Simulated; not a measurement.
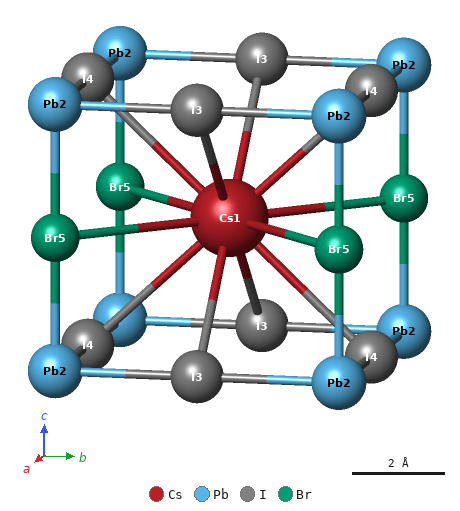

The starting point is a crystal of CsPbI2Br (built on the database structure type) at its r2SCAN-relaxed geometry. A ball-and-stick model of the cell of the calculation, seen slightly off an axis.

Method: DFT, HSE06, plane waves, PAW. Set-up: plane-wave cutoff 420 eV; k-point mesh 2 × 2 × 4; occupations fixed; no spin polarisation.

Change: The cell is strained by 0.0 % along c and +0.4 % across it (volume +0.8 %). The atoms were relaxed with r2SCAN under that strain, and this is a single point on that geometry.

> What does the calculation give for the changed structure?

Among the bonded contacts that change: Br–Cs 4.501 → 4.519 Å, I–Pb 3.183 → 3.195 Å, Cs–I 4.348 → 4.357 Å. The space group stays P4/mmm (No. 123). Energy change: −2.7 meV per atom. Pressure: 0.8 GPa before, 0.7 GPa after. The principal stresses (compression positive) are −0.1 GPa along c and 1.0 GPa across it. All forces vanish by symmetry. The band gap goes from 2.01 to 2.03 eV.

Of two timed runs behind this (HSE06 single point; inputs of 5 atoms), the shorter needed 72 s of wall time and the longer 74 s, on 4 threads of Arm Neoverse V1. The hosts were shared with other jobs. The program was a development build.
